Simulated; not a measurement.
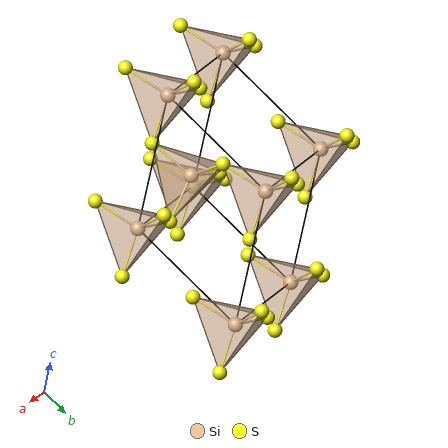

System: SiS₂, space group I-42d (No. 122). The picture shows the cell.

Starting cell:
```yaml
crystal:
  lattice:
    - [-2.82306, 2.82306, 4.36317]
    - [2.82306, -2.82306, 4.36317]
    - [2.82306, 2.82306, -4.36317]
  atoms:
    - { symbol: Si, position: [0.00000, 0.00000, 0.00000] }
    - { symbol: Si, position: [0.75000, 0.25000, 0.50000] }
    - { symbol: S, position: [0.37500, 0.33893, 0.46393] }
    - { symbol: S, position: [0.66107, 0.12500, 0.03607] }
    - { symbol: S, position: [0.87500, 0.91107, 0.53607] }
    - { symbol: S, position: [0.08893, 0.62500, 0.96393] }
```

How it was computed, with an electronic-structure code: plane-wave density functional theory, PAW datasets, fixed occupations: proper piezoelectric stress tensor with relaxed ions (rows x y z of polarisation, columns xx yy zz yz xz xy, engineering shears) from finite strains and Berry phases. Level: PBE, no spin polarisation.

- PAW set: soft_2
- wave cutoff: 420 eV
- k mesh: 8×8×8

What does the calculation give for the piezoelectric tensor e in Voigt notation?

The largest component is e36 = 0.132 C/m². Three components exceed 1 % of the largest: e14 = −0.015, e25 = −0.015, e36 = 0.132 C/m².

```json
{"": "x", "xx": "0.000", "yy": "0.000", "zz": "0.000", "yz": "-0.015", "xz": "0.000", "xy": "0.000"}
{"": "y", "xx": "0.000", "yy": "0.000", "zz": "0.000", "yz": "0.000", "xz": "-0.015", "xy": "0.000"}
{"": "z", "xx": "0.000", "yy": "0.000", "zz": "0.000", "yz": "0.000", "xz": "0.000", "xy": "0.132"}
```

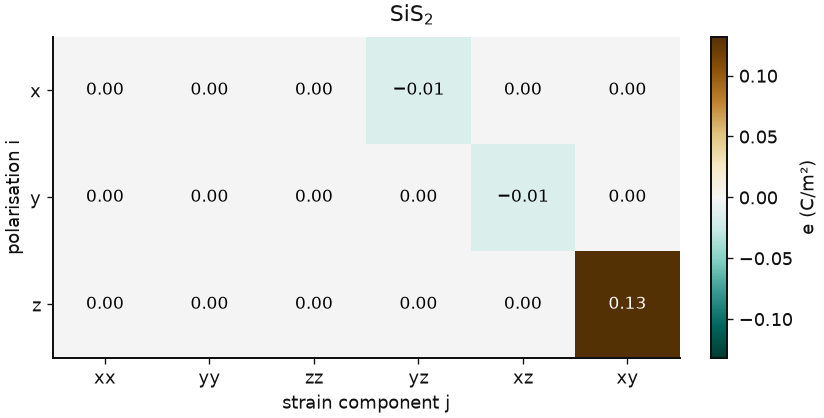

Time and hardware: the PBE elastic-constant run behind this (6 atoms in its input) needed 66 s of wall time on 8 threads of AMD EPYC 9R45 (Zen 5), with a peak memory of 0.99 GiB. The command was `dft run input.yaml --threads 8 --pin off --max-ram 15360MiB --backend cpu --events-out ev --progress --plain --runs-dir out`. The host was shared, so the time is rough. The program was a development build.
